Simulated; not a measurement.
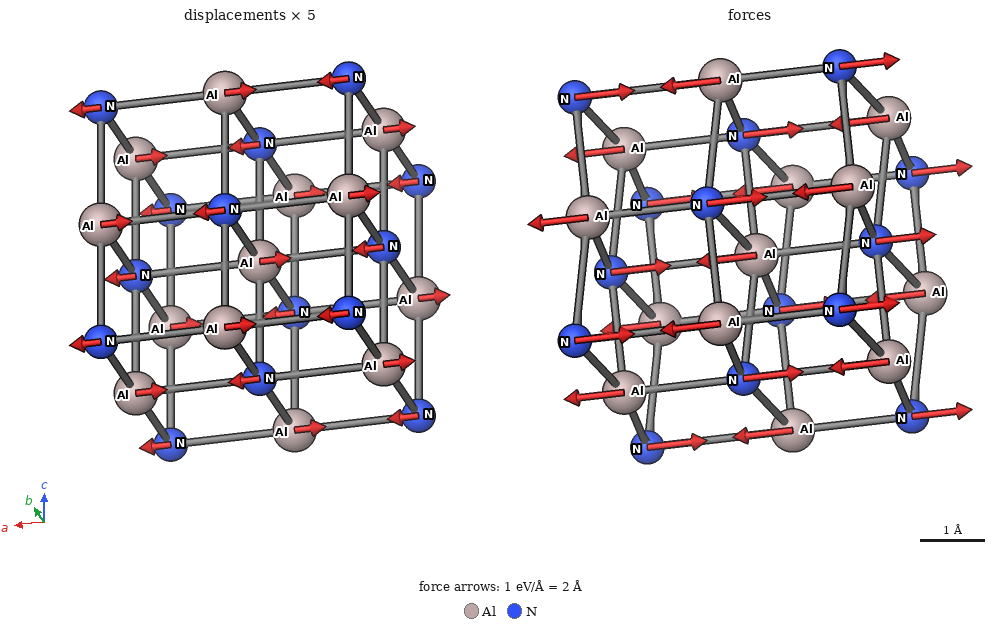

Left: a symmetric starting cell of AlN, with red arrows for the displacements applied to it (without the part that the change of the cell carries along). Right: the displaced structure with the computed forces. Besides, the cell is strained by +6.8 % along a and +3.8 % across it (volume +15.1 %). The picture is a ball-and-stick view of the conventional cell (4 times the calculation's cell), seen from a free direction. Lengths and directions refer to the drawn axes.

All numbers below come from an electronic-structure code, DFT PBE, scalar-relativistic, plane waves, PAW. Settings: plane-wave cutoff 420 eV; k-point mesh 10 × 10 × 10; occupations gaussian; smearing width 0.02 eV; no spin polarisation.

### Where do the forces point?

Atoms are displaced by 0.11 Å relative to the cell: Al 0.11 Å along −a, N 0.11 Å along +a. No relaxation follows. The starting cell wasn't computed here and needn't be at equilibrium, so the pressure needn't be due to the change alone. The pressure is −22.3 GPa (not all of it need come from the change, since the unchanged cell can be under pressure at this level too). The principal stresses (compression positive) are −14.9 GPa along a and −26.0 GPa across it. The largest forces, 0.5 eV/Å, act on Al and N; on the Al atom it points along +a. The forces point straight back along the displacements (cosine −1.00). Some distances before and after: Al–N 2.035 → 1.960 to 2.387 Å. The space group (tolerance 0.01 Å) goes from Fm-3m (No. 225) to I4mm (No. 107).

Run time: the PBE single point behind this (2 atoms in its input) took 3.9 s of wall time on one thread (processor not recorded). Command: `dft run input.yaml --threads 1 --pin off --max-ram 1331MiB --backend cpu --events-out ev --progress --plain --runs-dir out`. The program was a development build.
